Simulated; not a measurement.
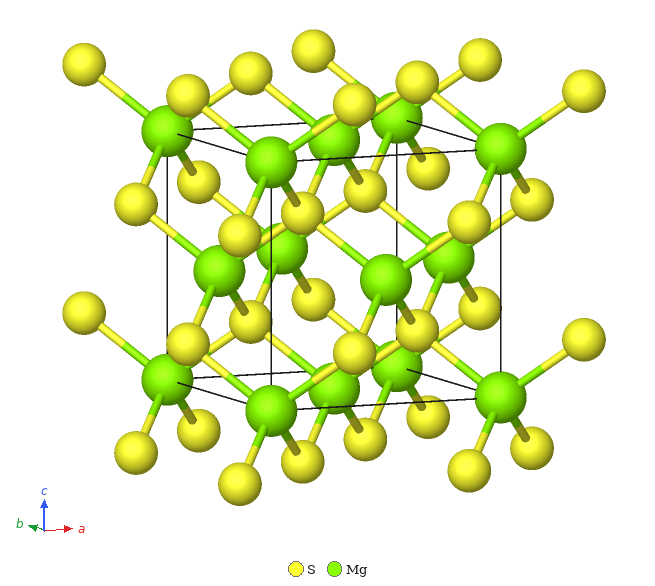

Structure drawing (ball-and-stick), viewed slightly off an axis. The wireframe shows the drawn cell (a repeat of the simulation cell). The first bonded neighbours in the surrounding cells are also shown.

MgS, a = 5.662 Å, b = 5.804 Å, c = 5.662 Å, α = 90.00°, β = 90.00°, γ = 90.00°. Strictly the space group is I-4m2 (No. 119, within 0.01 Å). It is a distorted form of a face-centred cubic structure, space group F-43m (No. 216) within 0.25 Å: zinc blende (sphalerite type). The initial geometry was a structure listed in the Materials Project. The cell was then strained or its atoms displaced on purpose. The program was used for an electronic-structure calculation on it.

This one geometry was computed with an electronic-structure code (DFT, plane waves, PAW) at three levels of theory: PBE, r2SCAN and HSE06. It was relaxed with r2SCAN and then strained.

How does the band gap change with the level of theory?

PBE: a gap of 3.32 eV, direct; r2SCAN: a gap of 3.98 eV, direct; HSE06: a gap of 4.37 eV, direct.

Collect the results in a table.

| level | cutoff (eV) | k-mesh of the run's cell | gap (eV) | pressure (GPa) |
| --- | --- | --- | --- | --- |
| PBE | 420 | 8×8×8 | 3.32 | -0.3 |
| r2SCAN | 500 | 8×8×8 | 3.98 | -1.4 |
| HSE06 | 420 | 6×6×6 | 4.37 | -1.4 |

Gaps are taken on the k-mesh, the band path or extra points of each run.

Wall time of the runs with 2 atoms in the input: PBE single point, 1 s; r2SCAN single point, 2.1 s; HSE06 single point, 16 s. They ran on 4 threads of Arm Neoverse V2. Launch command: `dft run input.yaml --threads 4 --pin off --max-ram 4608MiB --backend cpu --events-out ev --progress --plain --runs-dir out`. Each time covers all that its run computed. The hosts were shared, and the program was a development build.
